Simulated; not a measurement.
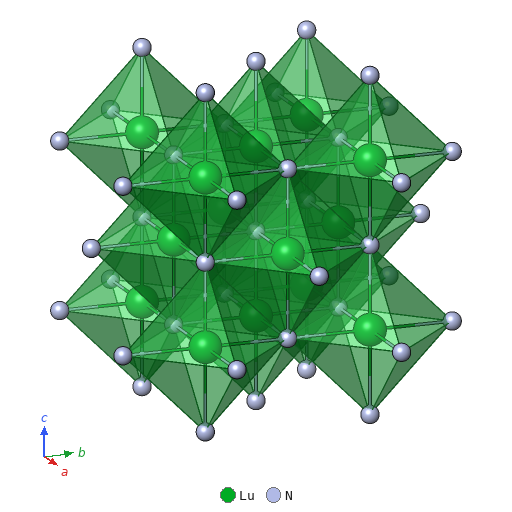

System: LuN, space group Fm-3m (No. 225). The picture shows the conventional cell.

The given structure:
```xyz
2
Lattice="0.0000 2.3830 2.3830 2.3830 0.0000 2.3830 2.3830 2.3830 0.0000" Properties=species:S:1:pos:R:3 pbc="T T T"
Lu    0.0000    0.0000    0.0000
N     2.3830    2.3830    2.3830
```

Method: all-electron LAPW DFT, no spin polarisation; energies at scaled volumes of the given cell, shape and fractions fixed, counted from the fit's minimum, third-order Birch-Murnaghan fit. Level: PBEsol.

- k mesh: 10×10×10
- occupations: Fermi–Dirac
- smearing width: 0.05 eV
- potentials: all electron LAPW, scalar relativistic
- program settings: basis error eV/atom 0.001

Describe the result: the energy against volume. The volume takes the values 12.72, 12.99, 13.26, 13.53, 13.80, 14.07, 14.34 Å³/atom.

A third-order Birch–Murnaghan fit gives V0 = 12.99 Å³/atom, B0 = 183 GPa and B′ = 4.0. The energy is 3.35 meV/atom at volume 12.72 Å³/atom and 68.21 meV/atom at 14.34 Å³/atom; the lowest computed point is at volume 12.99 Å³/atom (0.00 meV/atom), in a single well.

| volume (Å³/atom) | energy (meV/atom) |
| --- | --- |
| 12.72 | 3.35 |
| 12.99 | 0.00 |
| 13.26 | 3.11 |
| 13.53 | 12.03 |
| 13.80 | 26.20 |
| 14.07 | 45.08 |
| 14.34 | 68.21 |

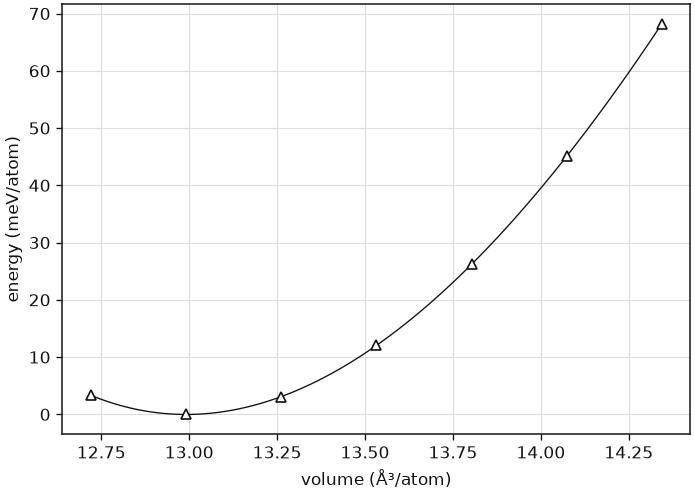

Run time: the PBEsol equation of state behind this (2 atoms in its input) took 75 s on one thread of Arm Neoverse V2. The host was shared, so the time is rough. The program was a development build.
